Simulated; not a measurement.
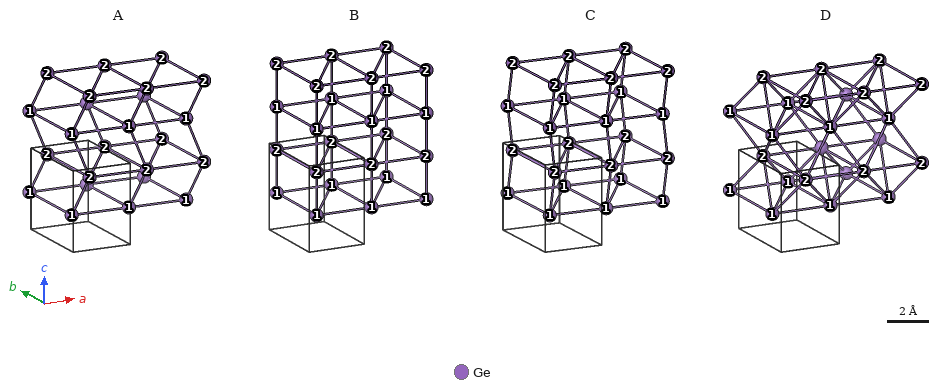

4 geometries from one relaxation of a crystal of Ge (set up in Cmcm), in shuffled order. A ball-and-stick model of the cell of the calculation, repeated 3 × 2 × 2 with one cell outlined, seen from a free direction.

The run lets cell and atoms move.

Method: Kohn-Sham DFT of a periodic cell, PBEsol with D4, built-in PAW. Settings: plane-wave cutoff 420 eV; k-point mesh 10 × 10 × 6; occupations fermi-dirac; smearing width 0.05 eV; no spin polarisation; cell and atoms relaxed; force threshold 0.01 eV/Å; at most 40 steps.

Q: Put them in the order of the run, from the start to the converged end.

A: D, A, C, B. They are steps 0, 8, 10, 18, at +75.8 meV per atom, +44.5 meV per atom, +9.3 meV per atom relative to the last. The largest moves relative to the cell, 0.81 Å, are those of Ge1 and Ge2. Ge1 goes along [1 −1 0]. Cell: a = b 2.991 → 2.827 Å (−5.5 %), c 4.728 → 5.180 Å (+9.6 %), γ 120.3° → 120.0°. Volume −1.8 %. Near-neighbour distances that change, for instance: Ge1–Ge2 2.924 → 3.833 Å, Ge1–Ge2 (another image) 2.928 → 2.590 Å, Ge1–Ge1 2.991 → 2.827 Å. Within 0.06 Å the space group is P6_3/mmc at the start and P6/mmm at the end; at a tighter tolerance it can be lower. The energy falls by 75.8 meV per atom in 16 accepted moves (18 points after the start). Largest force component: 0.00059 eV/Å at the start, 0.00026 eV/Å at the end. Pressure: −1.43 GPa at the start and 0.00 GPa at the end. The SCF was repeated twice at an unchanged geometry on a basis and grid sized afresh for the cell, which shifted the energy by 0.3 meV per atom at most. The run took 21 s on 2 threads of Intel(R) Xeon(R) Platinum 8488C (Sapphire Rapids) (shared host), peak memory 0.44 GiB.
